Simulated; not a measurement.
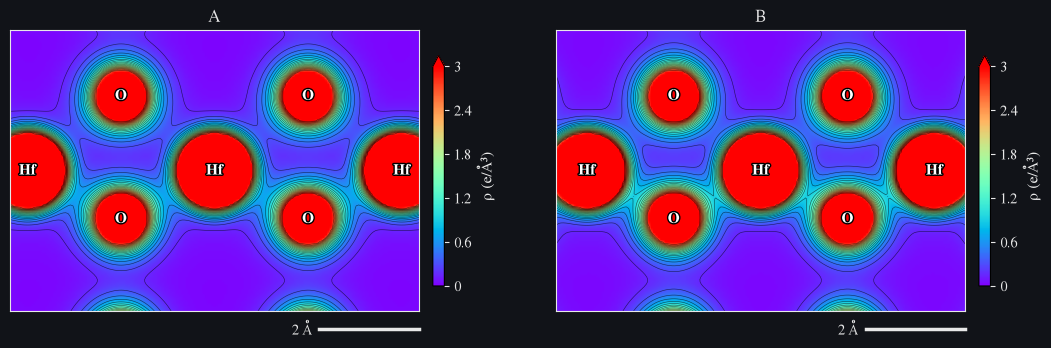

HfO2. The valence charge density (pseudo) of two cells that differ in size and shape, on the (100) plane of each (indices in the axes of the calculation cell), at one length scale and on one colour scale: A has 11.6 Å³ an atom and B 10.0.

Space group P4₂/nmc; a cell that goes back to a database of computed crystals (as listed there, or changed since), not necessarily the ambient phase.

Computed with DFT r2SCAN, scalar-relativistic, plane waves, PAW.

The larger cell:

```xyz
6
Lattice="3.7557 0.0000 0.0000 0.0000 3.7557 0.0000 0.0000 0.0000 4.9425" Properties=species:S:1:pos:R:3 pbc="T T T"
Hf    1.8778    1.8778    2.4713
Hf    0.0000    0.0000    0.0000
O     0.0000    1.8778    3.4408
O     1.8778    0.0000    3.9730
O     1.8778    0.0000    1.5017
O     0.0000    1.8778    0.9695
```

The smaller cell: a = 3.487 Å, b = 3.487 Å, c = 4.943 Å, α = 90.00°, β = 90.00°, γ = 90.00°.

**What does the compression do to the bonding and the properties?**

From the larger cell to the smaller, the shortest Hf–O contact goes from 2.11 to 2.00 Å, and the density at its midpoint from 0.71 to 0.97 e/Å³; the pressure goes from −13 to 32 GPa; the Kohn–Sham gap goes from 3.8 eV to 5.3 eV.

Timing: of two timed runs behind this (r2SCAN single point; inputs of 6 atoms), the shorter took 7.7 s of wall time and the longer 11 s, on 2 threads of Intel Xeon Platinum 8375C (Ice Lake). Launch command: `dft run input.yaml --threads 2 --pin off --max-ram 5120MiB --backend cpu --events-out ev --progress --plain --runs-dir out`. The hosts were shared, and the program was a development build.
